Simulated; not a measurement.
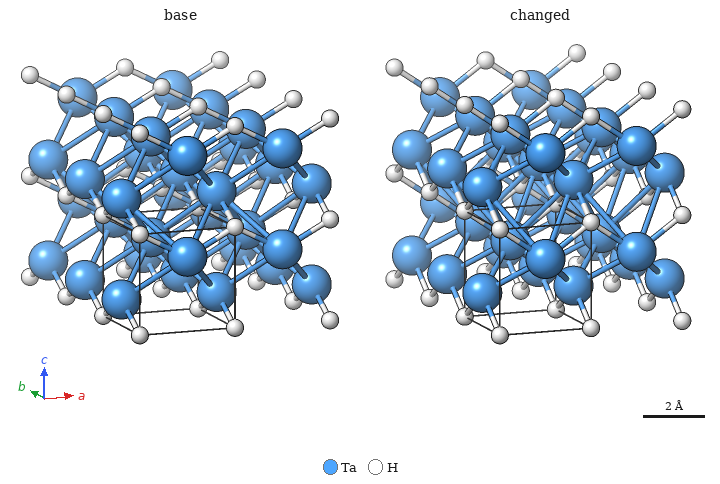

Left: a symmetric starting cell of Ta$_{2}$H. Right: the same structure after one change, at the same scale. The picture is a ball-and-stick view of the cell of the calculation, repeated 2 × 3 × 2 with one cell outlined, seen slightly off an axis.

Level of theory: DFT r2SCAN, scalar-relativistic, plane waves, PAW. (plane-wave cutoff 500 eV; k-point mesh 12 × 12 × 12; occupations gaussian; smearing width 0.1 eV; no spin polarisation)

Q: What distinguishes the right structure from the left one?

A: The cell is strained by +4.9 % along c and −4.1 % across it (volume −3.5 %) and the Ta atoms are displaced by 0.19 Å relative to the cell. No relaxation follows. The starting cell wasn't computed here and needn't be at equilibrium, so the pressure needn't be due to the change alone.

Q: How do the computed properties respond?

A: Some distances before and after: Ta–Ta 2.898 → 2.651 Å, Ta–Ta 2.966 → 3.198 Å, H–Ta 1.903 → 1.966 Å. The space group stays P-4m2 (No. 115). The pressure is 17.7 GPa (not all of it need come from the change, since the unchanged cell can be under pressure at this level too). The principal stresses (compression positive) are 5.0 GPa along c and 24.1 GPa across it. The largest forces, 4.3 eV/Å, act on 2 Ta atoms of the calculation's cell. The forces point straight back along the displacements (cosine −1.00).

The r2SCAN single point behind this (3 atoms in its input) took 17 s of wall time on one thread (processor not recorded). Launch command: `dft run input.yaml --threads 1 --pin off --max-ram 1331MiB --backend cpu --events-out ev --progress --plain --runs-dir out`. The program was a development build.
